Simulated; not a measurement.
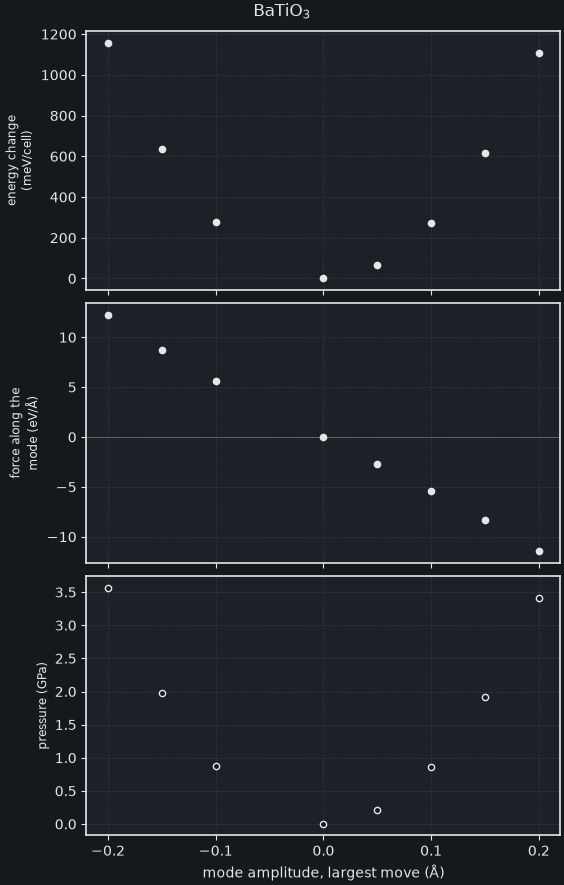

The figure shows the energy change, force along the mode and pressure against mode amplitude for BaTiO₃, space group R3m (No. 160).

The given structure:
```
CELL_PARAMETERS angstrom
2.86037 1.65144 2.34605
-2.86037 1.65144 2.34605
0.00000 -6.60575 4.69211
ATOMIC_POSITIONS crystal
Ba 0.00268 0.00268 0.00134
Ba 0.00268 0.00268 0.50134
Ti 0.51280 0.51280 0.25640
Ti 0.51280 0.51280 0.75640
O 0.49032 0.49032 0.49129
O 0.49032 0.49032 0.99129
O 0.49032 0.98258 0.24516
O 0.49032 0.98258 0.74516
O 0.98258 0.49032 0.24516
O 0.98258 0.49032 0.74516
```

Displacement pattern for amplitude 1 (x, y, z for each atom, in the order of the cell):
| atom | x | y | z |
| --- | --- | --- | --- |
| Ba1 | 0.00 | 0.01 | 0.00 |
| Ba2 | 0.00 | 0.01 | 0.00 |
| Ti3 | 0.01 | −0.09 | 0.00 |
| Ti4 | 0.01 | −0.09 | 0.00 |
| O5 | −0.04 | −0.57 | 0.82 |
| O6 | −0.04 | −0.57 | 0.82 |
| O7 | 0.55 | 0.33 | −0.46 |
| O8 | 0.55 | 0.33 | −0.46 |
| O9 | −0.52 | 0.40 | −0.37 |
| O10 | −0.52 | 0.40 | −0.37 |

Computed with an electronic-structure code: a normal mode of the cell frozen into a crystal at growing amplitude, by plane-wave density functional theory with PAW datasets, free energies less that of the undisturbed cell, pressure positive in compression; scalar-relativistic. Level: PBE+U, no spin polarisation.

- wave cutoff: 420 eV
- k mesh: 6×6×4
- occupations: Gaussian
- smearing width: 0.05 eV
- k shift: (0, 0, 0) (mesh steps)
- start: relaxed

Does the undistorted structure sit at the bottom of the curve?

Answer. Yes: the energy rises on both sides of the starting structure, which is therefore a minimum along this path.

Read off the course of the force along the mode.

Answer. It falls from 12.2 eV/Å at mode amplitude −0.20 Å to −11.4 eV/Å at 0.20 Å, and changes sign near 0.00 Å.

Read off the course of the pressure.

Answer. It goes from 3.566 GPa at mode amplitude −0.20 Å to 3.417 GPa at 0.20 Å, not monotonically, with a low of 0.007 GPa at 0.00 Å.

Timing: 8 of the runs behind this (PBE+U single point; inputs of 10 atoms) needed 28 to 56 s of wall time each (median 46 s), on 2 threads of Arm Neoverse V1. Launch command: `dft run input.yaml --threads 2 --pin off --max-ram 5120MiB --backend cpu --events-out ev --progress --plain --runs-dir out`. The hosts were shared with other jobs. The program was a development build.
